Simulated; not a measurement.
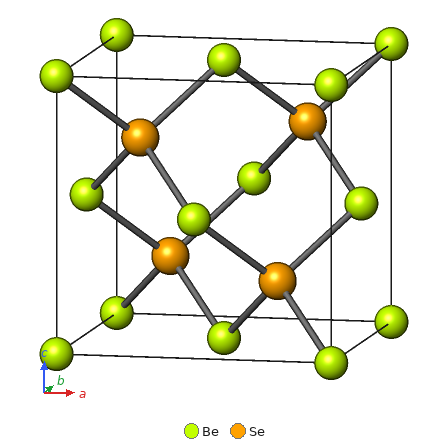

System: BeSe, space group F-43m (No. 216). The picture shows the conventional cell.

The given structure:
```yaml
crystal:
  lattice:
    - [0.00000, 2.58883, 2.58883]
    - [2.58883, 0.00000, 2.58883]
    - [2.58883, 2.58883, 0.00000]
  atoms:
    - { symbol: Be, position: [0.00000, 0.00000, 0.00000] }
    - { symbol: Se, position: [0.25000, 0.25000, 0.25000] }
```

Method: third-order Birch-Murnaghan fit to density functional energies at scaled volumes of the given relaxed cell, shape and atoms relaxed at each volume (as far as symmetry leaves them free); energies count from the fitted minimum; plane waves with PAW datasets, Γ-centred k mesh. Level: PBE, no spin polarisation.

wave cutoff 420 eV; k mesh 8×8×8; occupations Gaussian; smearing width 0.02 eV.

Describe the result: the energy above the minimum, pressure and gap on the k mesh against volume. The volume takes the values 15.268, 15.789, 16.310, 16.830, 17.351, 17.871, 18.392, 19.086 Å³/atom.

A third-order Birch–Murnaghan fit gives V0 = 17.35 Å³/atom, B0 = 75.1 GPa and B′ = 3.9. The energy above the minimum is 72.2 meV/atom at volume 15.268 Å³/atom and 34.7 meV/atom at 19.086 Å³/atom; the lowest computed point is at volume 17.351 Å³/atom (0.0 meV/atom), in a single well. The pressure falls from 12.32 GPa at volume 15.268 Å³/atom to −5.94 GPa at 19.086 Å³/atom, and changes sign near 17.35 Å³/atom. The gap on the k mesh stays open and runs from 2.374 eV at volume 15.268 Å³/atom to 2.852 eV at 19.086 Å³/atom.

```
volume (Å³/atom)  energy above the minimum (meV/atom)  pressure (GPa)  gap on the k mesh (eV)
          15.268                                 72.2           12.32                   2.374
          15.789                                 38.5            8.52                   2.460
          16.310                                 16.2            5.25                   2.538
          16.830                                  3.9            2.44                   2.609
          17.351                                  0.0            0.01                   2.674
          17.871                                  3.5           -2.09                   2.734
          18.392                                 13.3           -3.90                   2.787
          19.086                                 34.7           -5.94                   2.852
```

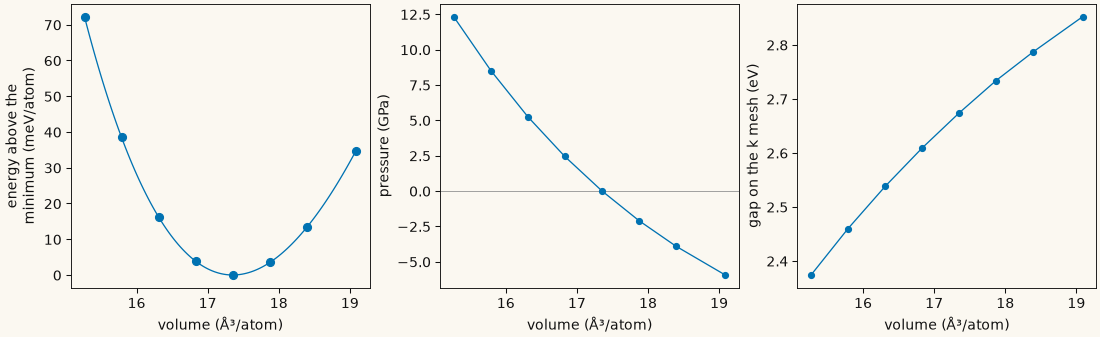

Wall time of the runs with 2 atoms in the input, where recorded: PBE single point (7 runs), 1.1 to 1.4 s each; PBE cell relaxation, 5.7 s. They ran on one thread of Arm Neoverse V2. Launch command: `dft run input.yaml --threads 1 --pin off --max-ram 2560MiB --backend cpu --events-out ev --progress --plain --runs-dir out`. Each time covers all that its run computed. The hosts were shared with other jobs. The program was a development build.
